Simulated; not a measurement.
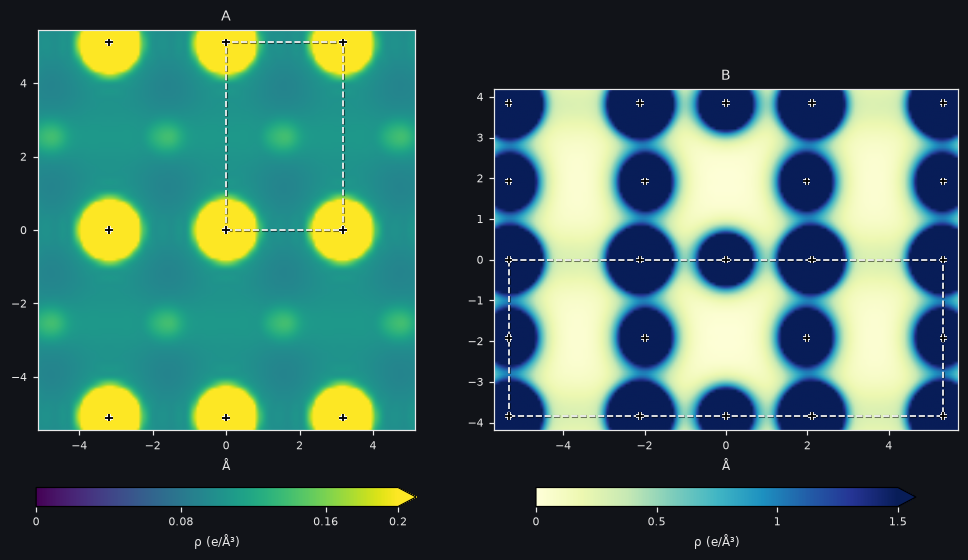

The valence electron density of 2 systems, each on a plane through atoms (crosses mark nuclei in the plane).

These are results of DFT PBEsol, scalar-relativistic, plane waves, PAW, not measurements.

System 1: Ta$_{3}$O$_{7}$F, the (100) plane of the conventional cell. Space group Cmmm; a cell that goes back to a database of computed crystals (as listed there, or changed since), not necessarily the ambient phase.

```yaml
crystal:
  lattice:
    - [6.44158, 0.00000, 0.00000]
    - [0.00000, 10.68293, 0.00000]
    - [0.00000, 0.00000, 3.84511]
  atoms:
    - { symbol: Ta, position: [0.00000, 0.00000, 0.00000] }
    - { symbol: Ta, position: [0.50000, 0.50000, 0.00000] }
    - { symbol: Ta, position: [0.00000, 0.30189, 0.00000] }
    - { symbol: Ta, position: [0.50000, 0.80189, 0.00000] }
    - { symbol: Ta, position: [0.00000, 0.69811, 0.00000] }
    - { symbol: Ta, position: [0.50000, 0.19811, 0.00000] }
    - { symbol: O, position: [0.19171, 0.85380, 0.00000] }
    - { symbol: O, position: [0.69171, 0.35380, 0.00000] }
    - { symbol: O, position: [0.19171, 0.14620, 0.00000] }
    - { symbol: O, position: [0.69171, 0.64620, 0.00000] }
    - { symbol: O, position: [0.00000, 0.00000, 0.50000] }
    - { symbol: O, position: [0.50000, 0.50000, 0.50000] }
    - { symbol: O, position: [0.00000, 0.31452, 0.50000] }
    - { symbol: O, position: [0.50000, 0.81452, 0.50000] }
    - { symbol: O, position: [0.00000, 0.68548, 0.50000] }
    - { symbol: O, position: [0.50000, 0.18548, 0.50000] }
    - { symbol: O, position: [0.30829, 0.64620, 0.00000] }
    - { symbol: O, position: [0.80829, 0.14620, 0.00000] }
    - { symbol: O, position: [0.30829, 0.35380, 0.00000] }
    - { symbol: O, position: [0.80829, 0.85380, 0.00000] }
    - { symbol: F, position: [0.00000, 0.50000, 0.00000] }
    - { symbol: F, position: [0.50000, 0.00000, 0.00000] }
```

System 2: Mg, the (010) plane of the conventional cell. Space group P6₃/mmc.

Q: Which map belongs to which system?

A: Panel A is system 2, Mg: the plane holds Mg. Panel B is system 1, Ta$_{3}$O$_{7}$F: the plane holds Ta, O and F. Ta–O (1.92 Å): ρ is about 1.1 e/Å³ halfway.

Of two timed runs behind this (PBEsol cell relaxation; inputs of 2 to 11 atoms), the shorter took 11 s of wall time and the longer 37 s, on 1 to 4 threads of Intel Xeon 6975P-C (Granite Rapids) or Intel Xeon Platinum 8488C (Sapphire Rapids). Launch command of the longer: `dft run input.yaml --threads 4 --pin off --max-ram 10240MiB --backend cpu --events-out ev --progress --plain --runs-dir out`. The hosts were shared with other jobs. The program was a development build.
